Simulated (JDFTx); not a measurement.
Pt: geometry relaxation (part 2 of 2)

Pt (P6₃/mmc, 2 atoms in the cell); Kohn-Sham DFT of a periodic cell, PBE, PseudoDojo-SR-PBE-0.5-standard, no spin polarisation (JDFTx 1.7.0 (patched build)); cutoff 1142.88 eV, 6×6×3 k-mesh, fermi-dirac of 0.05 eV. The structure derives from a Materials Project entry.

Geometry of the input (Å; fractional positions):
```
2.7607  0.0000  0.0000
-1.3803  2.3908  0.0000
0.0000  0.0000  4.7921
Pt 0.3333  0.6667  0.2500
Pt 0.6667  0.3333  0.7500
```

Output, continued:
```
-------- Electronic minimization -----------
Will mix electronic density at each iteration.
	FillingsUpdate:  mu: +0.824022237  nElectrons: 36.000000
	FillingsUpdate:  mu: +0.823595989  nElectrons: 36.000000
SCF: Cycle:  0   F: -242.345968265086412   dF: -5.170e-06   |Residual|: 7.449e-04   |deigs|: 4.787e-06
	FillingsUpdate:  mu: +0.823601662  nElectrons: 36.000000
SCF: Cycle:  1   F: -242.345968454976457   dF: -1.899e-07   |Residual|: 3.290e-04   |deigs|: 1.317e-05
	FillingsUpdate:  mu: +0.823604403  nElectrons: 36.000000
SCF: Cycle:  2   F: -242.345968486885653   dF: -3.191e-08   |Residual|: 3.852e-05   |deigs|: 7.129e-06
	FillingsUpdate:  mu: +0.823603909  nElectrons: 36.000000
SCF: Cycle:  3   F: -242.345968493050464   dF: -6.165e-09   |Residual|: 1.448e-05   |deigs|: 2.659e-06
	FillingsUpdate:  mu: +0.823604102  nElectrons: 36.000000
SCF: Cycle:  4   F: -242.345968494598225   dF: -1.548e-09   |Residual|: 5.631e-06   |deigs|: 3.555e-06
	FillingsUpdate:  mu: +0.823604401  nElectrons: 36.000000
SCF: Cycle:  5   F: -242.345968494982003   dF: -3.838e-10   |Residual|: 6.960e-07   |deigs|: 2.116e-06
	FillingsUpdate:  mu: +0.823604326  nElectrons: 36.000000
SCF: Cycle:  6   F: -242.345968495107030   dF: -1.250e-10   |Residual|: 1.011e-06   |deigs|: 1.923e-06
SCF: Converged (|Delta E|<1.000000e-09 for 2 iters).

Setting wave functions to eigenvectors of Hamiltonian
# Lattice vectors:
R =
[      5.20994     -2.60497            0  ]
[  7.73401e-14      4.51194            0  ]
[            0            0      8.98489  ]
unit cell volume = 211.207

# Strain tensor in Cartesian coordinates:
[  -0.00133477  1.46908e-14            0  ]
[  1.48249e-14  -0.00133477            0  ]
[            0            0  -0.00783304  ]

# Stress tensor in Cartesian coordinates [Eh/a0^3]:
[  -7.4334e-06            0            0  ]
[            0  -7.4334e-06            0  ]
[            0            0  2.22155e-05  ]

# Ionic positions in cartesian coordinates:
ion Pt  -0.000000000033245   3.007959422311829   2.246221561388327 1
ion Pt   2.604969273298674   1.503979711130987   6.738664684164980 1

# Forces in Cartesian coordinates:
force Pt  -0.000000000000000  -0.000000000000000   0.000000000000000 1
force Pt  -0.000000000000000  -0.000000000000000   0.000000000000000 1

# Energy components:
   Eewald =     -197.8907030860830503
       EH =       39.3370757779545812
     Eloc =     -145.6503733919878414
      Enl =       15.9751938049366302
      Exc =      -47.5454166395873372
 Exc_core =       18.8414055256423083
       KE =       74.5876068440504980
-------------------------------------
     Etot =     -242.3452111650742324
       TS =        0.0007573300328062
-------------------------------------
        F =     -242.3459684951070301

LatticeMinimize: Iter:   3  F: -242.345968495107030  |grad|_K:  8.686e-04  alpha:  1.000e+00  linmin: -9.521e-01

#--- Lowdin population analysis ---
# oxidation-state Pt +0.131 +0.131

-------- Electronic minimization -----------
Will mix electronic density at each iteration.
	FillingsUpdate:  mu: +0.823604326  nElectrons: 36.000000
	FillingsUpdate:  mu: +0.824320857  nElectrons: 36.000000
SCF: Cycle:  0   F: -242.345974273345433   dF: -4.688e-06   |Residual|: 7.476e-04   |deigs|: 2.996e-06
	FillingsUpdate:  mu: +0.824293565  nElectrons: 36.000000
SCF: Cycle:  1   F: -242.345974462300290   dF: -1.890e-07   |Residual|: 3.232e-04   |deigs|: 2.851e-05
	FillingsUpdate:  mu: +0.824283062  nElectrons: 36.000000
SCF: Cycle:  2   F: -242.345974492092921   dF: -2.979e-08   |Residual|: 4.297e-05   |deigs|: 1.141e-05
	FillingsUpdate:  mu: +0.824287270  nElectrons: 36.000000
SCF: Cycle:  3   F: -242.345974498092062   dF: -5.999e-09   |Residual|: 1.167e-05   |deigs|: 4.458e-06
	FillingsUpdate:  mu: +0.824287221  nElectrons: 36.000000
SCF: Cycle:  4   F: -242.345974499477677   dF: -1.386e-09   |Residual|: 6.194e-06   |deigs|: 1.087e-06
	FillingsUpdate:  mu: +0.824287344  nElectrons: 36.000000
SCF: Cycle:  5   F: -242.345974499844857   dF: -3.672e-10   |Residual|: 1.205e-06   |deigs|: 1.157e-06
	FillingsUpdate:  mu: +0.824287292  nElectrons: 36.000000
SCF: Cycle:  6   F: -242.345974499924893   dF: -8.004e-11   |Residual|: 1.328e-06   |deigs|: 3.006e-06
SCF: Converged (|Delta E|<1.000000e-09 for 2 iters).

Setting wave functions to eigenvectors of Hamiltonian
# Lattice vectors:
R =
[      5.21308     -2.60654            0  ]
[  4.26931e-14      4.51466            0  ]
[            0            0      8.96932  ]
unit cell volume = 211.096

# Strain tensor in Cartesian coordinates:
[ -0.000732253            0            0  ]
[            0 -0.000732253            0  ]
[            0            0  -0.00955193  ]

# Stress tensor in Cartesian coordinates [Eh/a0^3]:
[ -2.28153e-06            0            0  ]
[            0 -2.28153e-06            0  ]
[            0            0  3.80149e-06  ]

# Ionic positions in cartesian coordinates:
ion Pt  -0.000000000033285   3.009774205016180   2.242330070868471 1
ion Pt   2.606540921222990   1.504887102483129   6.726990212605413 1

# Forces in Cartesian coordinates:
force Pt   0.000000000000000  -0.000000000000000  -0.000000000000000 1
force Pt  -0.000000000000000  -0.000000000000000  -0.000000000000000 1

# Energy components:
   Eewald =     -197.9329073584552816
       EH =       39.3136310329682175
     Eloc =     -145.5853170945203203
      Enl =       15.9752716601923108
      Exc =      -47.5458038405590173
 Exc_core =       18.8414055571297325
       KE =       74.5885048406325524
-------------------------------------
     Etot =     -242.3452152026118256
       TS =        0.0007592973130652
-------------------------------------
        F =     -242.3459744999248926

LatticeMinimize: Iter:   4  F: -242.345974499924893  |grad|_K:  1.761e-04  alpha:  1.000e+00  linmin: -9.699e-01

#--- Lowdin population analysis ---
# oxidation-state Pt +0.131 +0.131

-------- Electronic minimization -----------
Will mix electronic density at each iteration.
	FillingsUpdate:  mu: +0.824287292  nElectrons: 36.000000
	FillingsUpdate:  mu: +0.824223557  nElectrons: 36.000000
SCF: Cycle:  0   F: -242.345974730839430   dF: -2.688e-07   |Residual|: 1.769e-04   |deigs|: 1.469e-06
	FillingsUpdate:  mu: +0.824223670  nElectrons: 36.000000
SCF: Cycle:  1   F: -242.345974741854661   dF: -1.102e-08   |Residual|: 7.761e-05   |deigs|: 2.382e-06
	FillingsUpdate:  mu: +0.824224179  nElectrons: 36.000000
SCF: Cycle:  2   F: -242.345974743752834   dF: -1.898e-09   |Residual|: 9.024e-06   |deigs|: 1.515e-06
	FillingsUpdate:  mu: +0.824224071  nElectrons: 36.000000
SCF: Cycle:  3   F: -242.345974744127659   dF: -3.748e-10   |Residual|: 3.801e-06   |deigs|: 5.394e-07
	FillingsUpdate:  mu: +0.824224154  nElectrons: 36.000000
SCF: Cycle:  4   F: -242.345974744238390   dF: -1.107e-10   |Residual|: 1.292e-06   |deigs|: 4.981e-07
SCF: Converged (|Delta E|<1.000000e-09 for 2 iters).

Setting wave functions to eigenvectors of Hamiltonian
# Lattice vectors:
R =
[      5.21419      -2.6071            0  ]
[  3.04128e-14      4.51562            0  ]
[            0            0       8.9662  ]
unit cell volume = 211.112

# Strain tensor in Cartesian coordinates:
[ -0.000519082            0            0  ]
[            0 -0.000519082            0  ]
[            0            0  -0.00989639  ]

# Stress tensor in Cartesian coordinates [Eh/a0^3]:
[  7.44776e-07            0            0  ]
[            0  7.44776e-07            0  ]
[            0            0  9.24432e-07  ]

# Ionic positions in cartesian coordinates:
ion Pt  -0.000000000033299   3.010416271497990   2.241550215494884 1
ion Pt   2.607096967107157   1.505208135724023   6.724650646484650 1

# Forces in Cartesian coordinates:
force Pt   0.000000000000000   0.000000000000000   0.000000000000000 1
force Pt  -0.000000000000000   0.000000000000000   0.000000000000000 1

# Energy components:
   Eewald =     -197.9294323950514638
       EH =       39.3145936675233472
     Eloc =     -145.5895690092585255
      Enl =       15.9752202832593220
      Exc =      -47.5456772489347159
 Exc_core =       18.8414055696611094
       KE =       74.5882441765745057
-------------------------------------
     Etot =     -242.3452149562264140
       TS =        0.0007597880119647
-------------------------------------
        F =     -242.3459747442383900

LatticeMinimize: Iter:   5  F: -242.345974744238390  |grad|_K:  4.951e-05  alpha:  1.000e+00  linmin: -5.804e-03

#--- Lowdin population analysis ---
# oxidation-state Pt +0.131 +0.131

-------- Electronic minimization -----------
Will mix electronic density at each iteration.
	FillingsUpdate:  mu: +0.824224154  nElectrons: 36.000000
	FillingsUpdate:  mu: +0.824443870  nElectrons: 36.000000
SCF: Cycle:  0   F: -242.345974740961992   dF: -1.082e-08   |Residual|: 2.043e-05   |deigs|: 3.677e-07
	FillingsUpdate:  mu: +0.824440310  nElectrons: 36.000000
SCF: Cycle:  1   F: -242.345974743751043   dF: -2.789e-09   |Residual|: 2.265e-05   |deigs|: 3.877e-06
	FillingsUpdate:  mu: +0.824443060  nElectrons: 36.000000
SCF: Cycle:  2   F: -242.345974742737923   dF: +1.013e-09   |Residual|: 4.029e-05   |deigs|: 3.080e-06
	FillingsUpdate:  mu: +0.824435953  nElectrons: 36.000000
SCF: Cycle:  3   F: -242.345974744336104   dF: -1.598e-09   |Residual|: 5.324e-06   |deigs|: 7.958e-06
	FillingsUpdate:  mu: +0.824436397  nElectrons: 36.000000
SCF: Cycle:  4   F: -242.345974744342158   dF: -6.054e-12   |Residual|: 5.615e-06   |deigs|: 6.099e-07
	FillingsUpdate:  mu: +0.824435896  nElectrons: 36.000000
SCF: Cycle:  5   F: -242.345974744366430   dF: -2.427e-11   |Residual|: 2.045e-06   |deigs|: 6.467e-07
SCF: Converged (|Delta E|<1.000000e-09 for 2 iters).

Setting wave functions to eigenvectors of Hamiltonian
# Lattice vectors:
R =
[      5.21389     -2.60694            0  ]
[   3.3811e-14      4.51536            0  ]
[            0            0      8.96555  ]
unit cell volume = 211.072

# Strain tensor in Cartesian coordinates:
[ -0.000578033            0            0  ]
[            0 -0.000578033            0  ]
[            0            0  -0.00996876  ]

# Stress tensor in Cartesian coordinates [Eh/a0^3]:
[ -9.27384e-07            0            0  ]
[            0 -9.27384e-07            0  ]
[            0            0 -6.53308e-07  ]

# Ionic positions in cartesian coordinates:
ion Pt  -0.000000000033295   3.010238712354120   2.241386376173515 1
ion Pt   2.606943196377892   1.505119356152092   6.724159128520545 1

# Forces in Cartesian coordinates:
force Pt  -0.000000000000000   0.000000000000000   0.000000000000000 1
force Pt   0.000000000000000   0.000000000000000  -0.000000000000000 1

# Energy components:
   Eewald =     -197.9420813705164903
       EH =       39.3084555329936336
     Eloc =     -145.5710694037104247
      Enl =       15.9752803870774152
      Exc =      -47.5458782127319495
 Exc_core =       18.8414055741739475
       KE =       74.5886724461717137
-------------------------------------
     Etot =     -242.3452150465421369
       TS =        0.0007596978242939
-------------------------------------
        F =     -242.3459747443664298

LatticeMinimize: Iter:   6  F: -242.345974744366430  |grad|_K:  5.175e-05  alpha:  1.000e+00  linmin:  9.671e-01
LatticeMinimize: Converged (|Delta F|<1.000000e-06 for 2 iters).

#--- Lowdin population analysis ---
# oxidation-state Pt +0.131 +0.131

Dumping 'run.eigStats' ...
	eMin: -2.794127 at state 0 ( [ +0.000000 +0.000000 +0.000000 ] spin 0 )
	HOMO: +0.821005 at state 2 ( [ +0.000000 +0.166667 +0.000000 ] spin 0 )
	mu  : +0.824436
	LUMO: +0.825013 at state 4 ( [ +0.000000 +0.333333 +0.000000 ] spin 0 )
	eMax: +1.594630 at state 0 ( [ +0.000000 +0.000000 +0.000000 ] spin 0 )
	HOMO-LUMO gap: +0.004008
	Optical gap  : +0.013665 at state 10 ( [ +0.166667 +0.333333 +0.000000 ] spin 0 )
Done!
```

Trajectory as extended XYZ (Å, eV, eV/Å), 7 frames, from step=0 to step=6:
```
2
Lattice="2.7607 0.0000 0.0000 -1.3803 2.3908 0.0000 0.0000 0.0000 4.7921" Properties=species:S:1:pos:R:3:forces:R:3 step=0 energy=-6594.56569
Pt    0.0000    1.5939    1.1980    0.0000   0.0000   0.0000
Pt    1.3803    0.7969    3.5941    0.0000   0.0000   0.0000
2
Lattice="2.7597 0.0000 0.0000 -1.3799 2.3900 0.0000 0.0000 0.0000 4.7882" Properties=species:S:1:pos:R:3:forces:R:3 step=1 energy=-6594.56652
Pt    0.0000    1.5933    1.1970    0.0000   0.0000   0.0000
Pt    1.3799    0.7967    3.5911    0.0000   0.0000   0.0000
2
Lattice="2.7543 0.0000 0.0000 -1.3771 2.3853 0.0000 0.0000 0.0000 4.7616" Properties=species:S:1:pos:R:3:forces:R:3 step=2 energy=-6594.56935
Pt    0.0000    1.5902    1.1904    0.0000   0.0000   0.0000
Pt    1.3771    0.7951    3.5712    0.0000   0.0000   0.0000
2
Lattice="2.7570 0.0000 0.0000 -1.3785 2.3876 0.0000 0.0000 0.0000 4.7546" Properties=species:S:1:pos:R:3:forces:R:3 step=3 energy=-6594.56975
Pt    0.0000    1.5917    1.1886    0.0000   0.0000   0.0000
Pt    1.3785    0.7959    3.5659    0.0000   0.0000   0.0000
2
Lattice="2.7586 0.0000 0.0000 -1.3793 2.3891 0.0000 0.0000 0.0000 4.7464" Properties=species:S:1:pos:R:3:forces:R:3 step=4 energy=-6594.56992
Pt    0.0000    1.5927    1.1866    0.0000   0.0000   0.0000
Pt    1.3793    0.7964    3.5598    0.0000   0.0000   0.0000
2
Lattice="2.7592 0.0000 0.0000 -1.3796 2.3896 0.0000 0.0000 0.0000 4.7447" Properties=species:S:1:pos:R:3:forces:R:3 step=5 energy=-6594.56992
Pt    0.0000    1.5930    1.1862    0.0000   0.0000   0.0000
Pt    1.3796    0.7965    3.5585    0.0000   0.0000   0.0000
2
Lattice="2.7591 0.0000 0.0000 -1.3795 2.3894 0.0000 0.0000 0.0000 4.7444" Properties=species:S:1:pos:R:3:forces:R:3 step=6 energy=-6594.56992
Pt    0.0000    1.5929    1.1861    0.0000   0.0000   0.0000
Pt    1.3795    0.7965    3.5583    0.0000   0.0000   0.0000
```

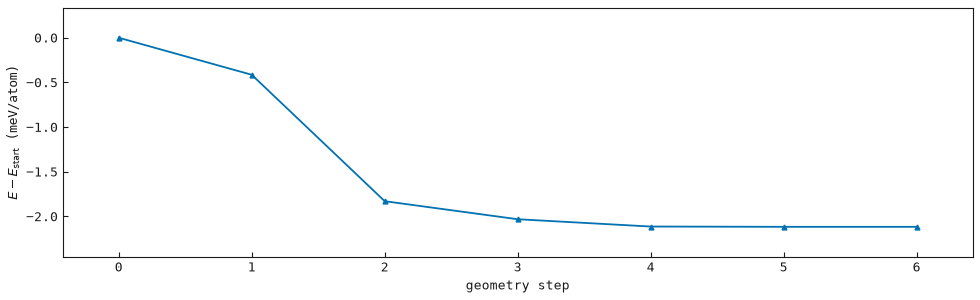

Figure 1. Progress of the relaxation, step by step (steps are counted from 0).

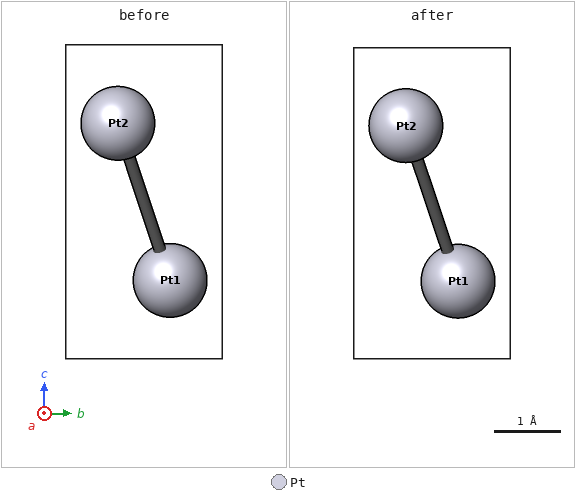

Figure 2. Before (left) and after (right) the relaxation, at one scale (ball-and-stick view of the cell of the calculation, along the a axis). Over 6 geometry steps the energy falls by 2.1 meV per atom. All forces vanish by symmetry, so only the cell relaxes. No atom moves by more than 0.005 Å relative to the cell. The drawn cell changes as follows: a = b 2.761 → 2.759 Å (−0.1 %), c 4.792 → 4.744 Å (−1.0 %); the volume changes by −1.1 %. Among the contacts that change: Pt1–Pt2 2.878 → 2.857 Å. The space group stays P6_3/mmc (No. 194). (Atoms are counted from 1 in the order of the input.)

Command: `jdftx -c 1 -i Pt.in -o Pt.out`.
